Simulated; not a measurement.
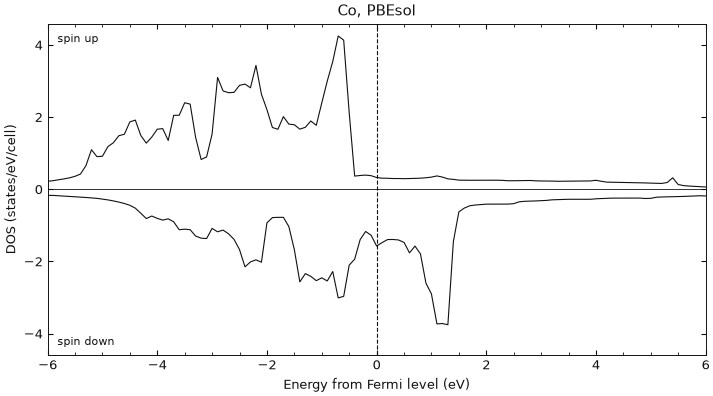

Density of states. Energies are counted from the Fermi level. Spin-down states are drawn negative.

This input was run:

```yaml
crystal:
  lattice:
    - [2.4719999032, 0.0, 0.0]
    - [-1.2359999516, 2.1408147143, 0.0]
    - [0.0, 0.0, 4.02114408]
  atoms:
    - { symbol: Co, position: [0.6666666667, 0.3333333333, 0.75], spin: 2.0 }
    - { symbol: Co, position: [0.3333333333, 0.6666666667, 0.25], spin: 2.0 }
kpoints:
  mp_grid: { grid: [12, 12, 7] }
scf:
  occupations: { method: fermi_dirac, width: 0.05 }
hamiltonian:
  xc: pbesol
  pseudopotentials: { kind: all_electron, lapw: { basis_error: 0.001 } }
magnetization:
  spin_polarized: true
output:
  forces: true
  stress: true
  eigenvalues: true
  dos: { projected: false, de: 0.1, e_range: [-14, 8] }
```

System: hcp Co, space group P6_3/mmc (No. 194), 2 atoms in the cell.

Level of theory: PBEsol, all-electron LAPW, collinear spin, ferromagnetic start, no spin-orbit coupling, 12×12×7 k mesh in the self-consistent step, Fermi-Dirac smearing of 0.05 eV.

Q: Metal or insulator, and how many states lie at the Fermi level?

A: It is a metal. The density of states at the Fermi level is about 1.7 per eV and cell (mean within 0.25 eV), or 0.86 per atom.

Q: How spin-polarised are the states at the Fermi level?

A: At the Fermi level spin up gives about 0.34 and spin down about 1.4 states per eV, a polarisation (up − down)/(up + down) of about −0.6.

Q: What do the unequal spin channels mean for the moment?

A: The two spin channels differ: the cell has a net moment of 3.2 μB, with spin up in the majority.

The density of states comes from the program's own step for it, whose mesh and broadening can differ from those of the self-consistent step. The run ends ferromagnetic, with 3.20 μB a cell. The k mesh is thin for a metal, so its Fermi level is uncertain. The cell is at −6 GPa in this functional.

Run time: the run behind this (2 atoms in its input) needed 39 s (wall time) on 2 threads of Intel Xeon at 2.5 GHz (Skylake/Cascade Lake), with a peak memory of 0.54 GiB. Launch command: `dft run input.yaml --threads 2 --pin off --max-ram 6144MiB --backend cpu --events-out ev --progress --plain --runs-dir out`. The host was shared, and the program was a development build.
